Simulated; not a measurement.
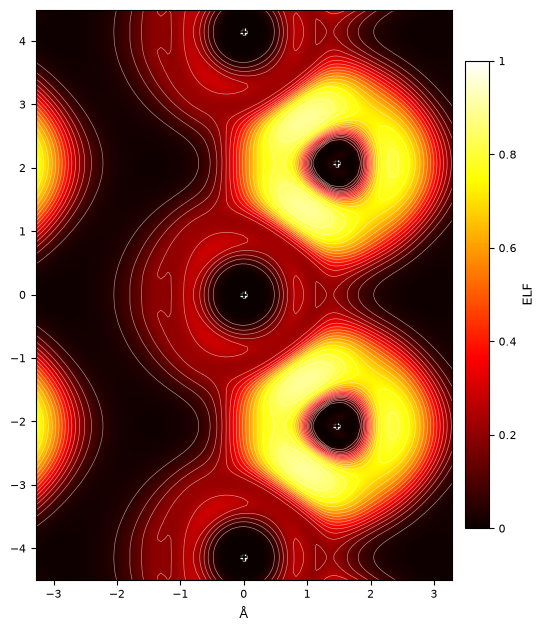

The electron localisation function on a plane through atoms (crosses mark nuclei in the plane).

These are results of DFT, PBE, plane-wave PAW, default files, scalar-relativistic, not measurements.

Candidates:
A. NaSr$_{4}$B$_{3}$N$_{6}$, a = 7.57 Å, b = 7.57 Å, c = 7.57 Å, α = 90.00°, β = 90.00°, γ = 90.00°. Space group Im-3m.
B. LiFeW$_{2}$O$_{8}$, a = 4.90 Å, b = 7.36 Å, c = 7.36 Å, α = 101.74°, β = 90.38°, γ = 90.38°. Space group P1; changed on purpose from its base cell (atom 19 (O) moved by 0.10 A); not relaxed (largest force 1.1 eV/Å); computed pressure about 5 GPa in this cell; the program warned that a starting moment wasn't kept; spin-polarised.
C. InP, a = 5.86 Å, b = 5.86 Å, c = 5.86 Å, α = 90.00°, β = 90.00°, γ = 90.00°. Space group F-43m; computed pressure about 3 GPa in this cell.

### Which system is this?

Candidate C: InP on the (101) plane of the conventional cell, which holds In and P. In–P (2.54 Å): the ELF peaks at about 0.90 in the valence shell of P, 0.9 Å from its nucleus, and is about 0.55 at the midpoint.

Run times: 3 timed runs behind this (inputs of 2 to 24 atoms) needed 4.7 s to 2.3 min of wall time each, on 1 to 4 threads of Arm Neoverse V2 (where recorded). Some hosts were shared, and the program was a development build.
